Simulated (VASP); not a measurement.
# Geometry relaxation of CdO (part 1 of 2)

The run: geometry relaxation of CdO (Fm-3m, 2 atoms in the cell). Method and program: Kohn-Sham DFT of a periodic cell, PBE, VASP PAW PBE potentials, recommended, no spin polarisation (VASP 6.6.1).

The structure derives from an entry of the Crystallography Open Database.

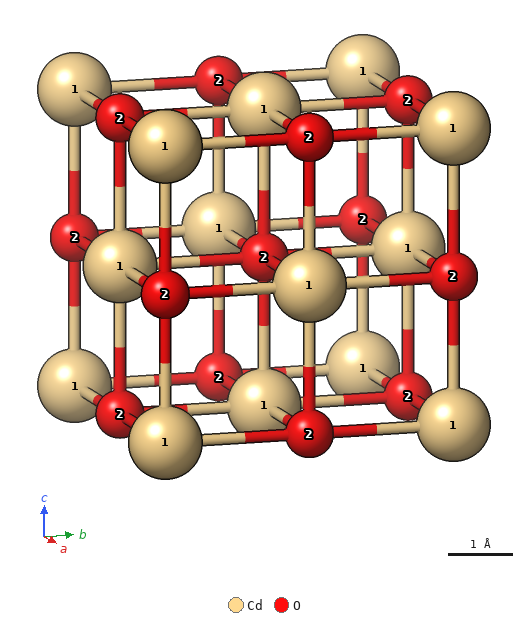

Fig. 1: The starting structure (ball-and-stick view of the cell 4 times as large as that of the calculation, set on its symmetry axes, seen slightly off an axis; atoms are numbered from 1 in the order of the input). Near neighbours in the crystal (not all of them lie inside the picture): Cd has 6 O at 2.39 Å; O has 6 Cd at 2.39 Å.

### Results in brief

```json
{"quantity": "outcome", "value": "converged"}
{"quantity": "space group (tolerance 0.01 Å)", "value": "Fm-3m (225)"}
{"quantity": "electrons treated", "value": "18"}
{"quantity": "free energy", "value": "−7.7291 eV"}
{"quantity": "Fermi energy", "value": "1.570 eV"}
{"quantity": "gap on the k-point mesh", "value": "none (metallic)"}
{"quantity": "pressure", "value": "−0.02 GPa"}
{"quantity": "final volume", "value": "27.35 Å³"}
{"quantity": "largest force (length of the vector) at the end", "value": "under 0.001 eV/Å"}
{"quantity": "final cell", "value": "a = 3.382 Å, b = 3.382 Å, c = 3.382 Å, α = 60.00°, β = 60.00°, γ = 60.00°"}
{"quantity": "hardware", "value": "1 thread of Intel Xeon @ 2.90GHz (Ice Lake), 64 GiB of memory available, shared host"}
{"quantity": "wall time", "value": "40 s"}
{"quantity": "peak memory", "value": "0.17 GiB"}
```

### INCAR
```
ALGO = Normal ; AMIX = 0.2
EDIFF = 1E-7 ; EDIFFG = -0.002
ENCUT = 520 ; GGA = PE
IBRION = 2 ; ISIF = 3
ISMEAR = 0 ; LASPH = True
LCHARG = False ; LREAL = False
LWAVE = False ; NELM = 100
NSW = 80 ; PREC = Accurate
SIGMA = 0.02
```

### KPOINTS
```
k-points
0
Gamma
  12 12 12
```

### POSCAR
```
CdO                                     
1.0
    0.0000000000      2.3910166114      2.3910166114
    2.3910166114     -0.0000000000      2.3910166114
    2.3910166114      2.3910166114     -0.0000000000
  Cd              O             
     1     1
Direct
     0.0000000000000000    0.0000000000000000    0.0000000000000000
     0.5000000000000000    0.5000000000000000    0.5000000000000000
```

Launch command:
```bash
cat potpaw_PBE.64/Cd/POTCAR potpaw_PBE.64/O/POTCAR > POTCAR
mpirun -np 1 vasp_std > vasp.out
```

### OSZICAR
```
N       E                     dE             d eps       ncg     rms          rms(c)
DAV:   1     0.124024039229E+03    0.12402E+03   -0.10612E+04  1928   0.141E+03
DAV:   2    -0.501677818553E+01   -0.12904E+03   -0.12029E+03  2095   0.338E+02
DAV:   3    -0.955175937756E+01   -0.45350E+01   -0.45238E+01  2097   0.706E+01
DAV:   4    -0.956498809556E+01   -0.13229E-01   -0.13228E-01  1987   0.394E+00
DAV:   5    -0.956502636519E+01   -0.38270E-04   -0.38270E-04  2057   0.195E-01    0.989E+00
DAV:   6    -0.803458189177E+01    0.15304E+01   -0.15588E+00  2520   0.233E+01    0.764E+00
DAV:   7    -0.776158990962E+01    0.27299E+00   -0.12121E+00  1946   0.134E+01    0.644E+00
DAV:   8    -0.779961473531E+01   -0.38025E-01   -0.46970E-01  1927   0.919E+00    0.201E+00
DAV:   9    -0.772825727569E+01    0.71357E-01   -0.23957E-01  2185   0.637E+00    0.268E-01
DAV:  10    -0.772883146137E+01   -0.57419E-03   -0.93082E-03  1902   0.101E+00    0.165E-01
DAV:  11    -0.772902666804E+01   -0.19521E-03   -0.10146E-03  1937   0.306E-01    0.729E-02
DAV:  12    -0.772908180930E+01   -0.55141E-04   -0.28241E-04  1887   0.195E-01    0.101E-01
DAV:  13    -0.772908098072E+01    0.82858E-06   -0.64195E-05  2060   0.140E-01    0.240E-02
DAV:  14    -0.772908166957E+01   -0.68885E-06   -0.97558E-06  1967   0.507E-02    0.793E-03
DAV:  15    -0.772908153733E+01    0.13224E-06   -0.14361E-06  1937   0.140E-02    0.422E-03
DAV:  16    -0.772908139888E+01    0.13845E-06   -0.75565E-07  2080   0.121E-02    0.737E-04
DAV:  17    -0.772908142244E+01   -0.23557E-07   -0.49542E-08   941   0.253E-03
   1 F= -.77290814E+01 E0= -.77290673E+01  d E =-.772908E+01
       N       E                     dE             d eps       ncg     rms          rms(c)
DAV:   1    -0.772913448472E+01   -0.53086E-04   -0.11093E-03  1912   0.480E-01    0.525E-02
DAV:   2    -0.772910393366E+01    0.30551E-04   -0.37046E-05  1902   0.874E-02    0.288E-02
DAV:   3    -0.772908586147E+01    0.18072E-04   -0.48709E-05  2142   0.100E-01    0.155E-02
DAV:   4    -0.772908382068E+01    0.20408E-05   -0.43262E-06  2217   0.348E-02    0.138E-02
DAV:   5    -0.772908337400E+01    0.44668E-06   -0.34125E-07  1687   0.695E-03    0.920E-03
DAV:   6    -0.772908264041E+01    0.73359E-06   -0.10091E-07  1355   0.330E-03    0.767E-04
DAV:   7    -0.772908256316E+01    0.77246E-07   -0.16624E-08   936   0.164E-03
   2 F= -.77290826E+01 E0= -.77290684E+01  d E =-.114073E-05
```

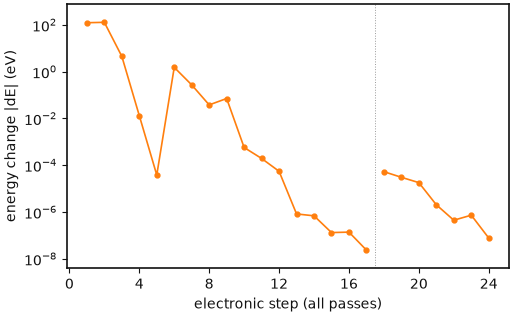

Fig. 2: Convergence of the self-consistent field: energy change |dE| against the electronic step. Each stretch between dotted lines is the SCF of one geometry step of a relaxation. The 2 ionic steps take 7 to 17 electronic steps each. The density is held fixed in the first few steps, and dE rises again when its update begins.

### Parts of OUTCAR
```
AMIX = 0.2
   EDIFF = 1E-7
   EDIFFG = -0.002
   ENCUT = 520
   GGA = PE
   IBRION = 2
   ISIF = 3
   ISMEAR = 0
   LASPH = True
   LREAL = False
   NELM = 100
   NSW = 80
   PREC = Accurate

 ion  position               nearest neighbor table
   1  0.000  0.000  0.000-   2 2.39   2 2.39   2 2.39   2 2.39   2 2.39   2 2.39
   2  0.500  0.500  0.500-   1 2.39   1 2.39   1 2.39   1 2.39   1 2.39   1 2.39

  LATTYP: Found a face centered cubic cell.
 ALAT       =     4.7820332228

  Lattice vectors:

 A1 = (   0.0000000000,   2.3910166114,   2.3910166114)
 A2 = (   2.3910166114,   0.0000000000,   2.3910166114)
 A3 = (   2.3910166114,   2.3910166114,   0.0000000000)

Analysis of symmetry for initial positions (statically):
=====================================================================
 Subroutine PRICEL returns:
 Original cell was already a primitive cell.

 Routine SETGRP: Setting up the symmetry group for a
 face centered cubic supercell.

 Subroutine GETGRP returns: Found 48 space group operations
 (whereof 48 operations were pure point group operations)
 out of a pool of 48 trial point group operations.

The static configuration has the point symmetry O_h .

Analysis of symmetry for dynamics (positions and initial velocities):
=====================================================================
 Subroutine PRICEL returns:
 Original cell was already a primitive cell.

 Routine SETGRP: Setting up the symmetry group for a
 face centered cubic supercell.

 Subroutine GETGRP returns: Found 48 space group operations
 (whereof 48 operations were pure point group operations)
 out of a pool of 48 trial point group operations.

The dynamic configuration has the point symmetry O_h .

 Subroutine INISYM returns: Found 48 space group operations
 (whereof 48 operations are pure point group operations),
 and found     1 'primitive' translations

----------------------------------------------------------------------------------------

                                     Primitive cell

  volume of cell :      27.3387

  direct lattice vectors                    reciprocal lattice vectors
     0.000000000  2.391016611  2.391016611    -0.209116071  0.209116071  0.209116071
     2.391016611  0.000000000  2.391016611     0.209116071 -0.209116071  0.209116071
     2.391016611  2.391016611  0.000000000     0.209116071  0.209116071 -0.209116071

  length of vectors
     3.381408120  3.381408120  3.381408120     0.362199660  0.362199660  0.362199660

  position of ions in fractional coordinates (direct lattice)
     0.000000000  0.000000000  0.000000000
     0.500000000  0.500000000  0.500000000

  ion indices of the primitive-cell ions
   primitive index   ion index
                 1           1
                 2           2

----------------------------------------------------------------------------------------

 KPOINTS: k-points

Automatic generation of k-mesh.
 Grid dimensions read from file:
 generate k-points for:   12   12   12

 Generating k-lattice:

  Cartesian coordinates                     Fractional coordinates (reciprocal lattice)
    -0.017426339  0.017426339  0.017426339     0.083333333  0.000000000  0.000000000
     0.017426339 -0.017426339  0.017426339     0.000000000  0.083333333  0.000000000
     0.017426339  0.017426339 -0.017426339     0.000000000  0.000000000  0.083333333

  Length of vectors
     0.030183305  0.030183305  0.030183305

  Shift w.r.t. Gamma in fractional coordinates (k-lattice)
     0.000000000  0.000000000  0.000000000

 Subroutine IBZKPT returns following result:
 ===========================================

 Found     72 irreducible k-points:

 Following reciprocal coordinates:
            Coordinates               Weight
  0.000000  0.000000  0.000000      1.000000
  0.083333  0.000000  0.000000      8.000000
  0.166667  0.000000  0.000000      8.000000
  0.250000  0.000000  0.000000      8.000000
  0.333333  0.000000  0.000000      8.000000
  0.416667  0.000000  0.000000      8.000000
  0.500000  0.000000  0.000000      4.000000
  0.083333  0.083333  0.000000      6.000000
  0.166667  0.083333  0.000000     24.000000
  0.250000  0.083333  0.000000     24.000000
  0.333333  0.083333  0.000000     24.000000
  0.416667  0.083333  0.000000     24.000000
  0.500000  0.083333  0.000000     24.000000
 -0.416667  0.083333  0.000000     24.000000
 -0.333333  0.083333  0.000000     24.000000
 -0.250000  0.083333  0.000000     24.000000
 -0.166667  0.083333  0.000000     24.000000
 -0.083333  0.083333  0.000000     12.000000
  0.166667  0.166667  0.000000      6.000000
  0.250000  0.166667  0.000000     24.000000
  0.333333  0.166667  0.000000     24.000000
  0.416667  0.166667  0.000000     24.000000
  0.500000  0.166667  0.000000     24.000000
 -0.416667  0.166667  0.000000     24.000000
 [... further k-points ...]
```
